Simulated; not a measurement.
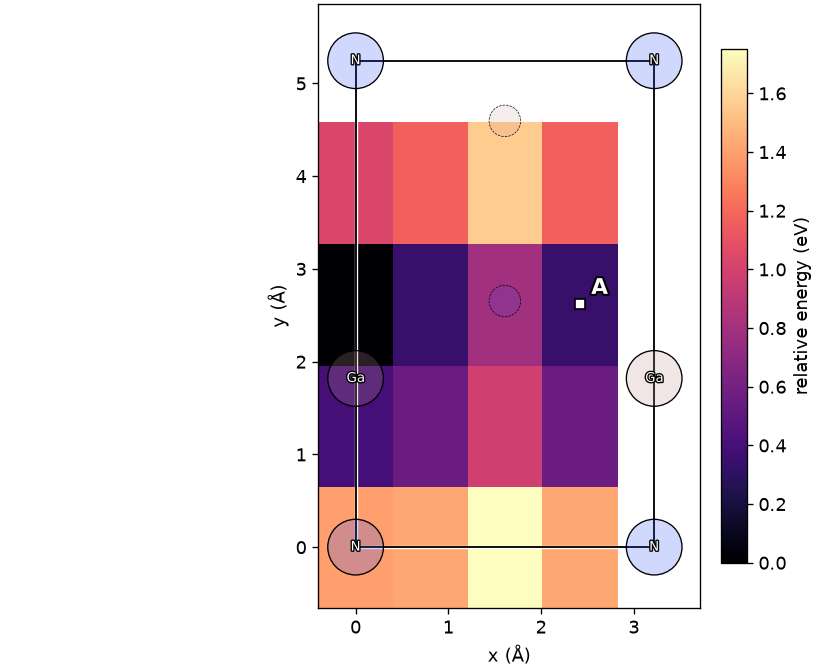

F on a GaN(100) slab cut from the P6_3mc phase, its upper half relaxed before the scan (16 atoms of substrate and one adsorbate in a 2 × 1 cell). F is moved over the surface cell; relaxed at each place: the height of the adsorbate's atoms; substrate rigid; the origin of the map has the adsorbate above N15. Places are given modulo a cell vector. The map is drawn in real space over the plane of the surface. The scan uses a 4 × 4 grid; 12 points were computed and 4 follow by symmetry. Places are given in fractions of the 1 × 1 surface cell. Energies are in eV, from the lowest grid point. These are results of DFT PBE, scalar-relativistic, plane waves, PAW, not measurements. Settings: cutoff 420 eV, k-mesh 4×5×1, gaussian smearing 0.05 eV, spin-polarised.

In the figure: one coloured cell a grid point, labelled circles for the atoms of the top layer and small ones for the second layer, the outline of one cell of the plane, the point A.

> Is A at rest? If not, where is it pushed?

A, at (3/4, 2/4) of the cell vectors, is not a stationary point. The computed force is 0.89 eV/Å in the plane, pointing down and right in the picture (components 0.75 and −0.48 eV/Å).

PAW datasets: the set soft_1.

The run behind this (17 atoms in its input) took 58 min of wall time on 4 threads of Arm Neoverse V2. The command was `dft run input.yaml --threads 4 --pin off --max-ram 12288MiB --backend cpu --events-out ev --progress --plain --runs-dir out`. The host was shared, and the program was a development build.
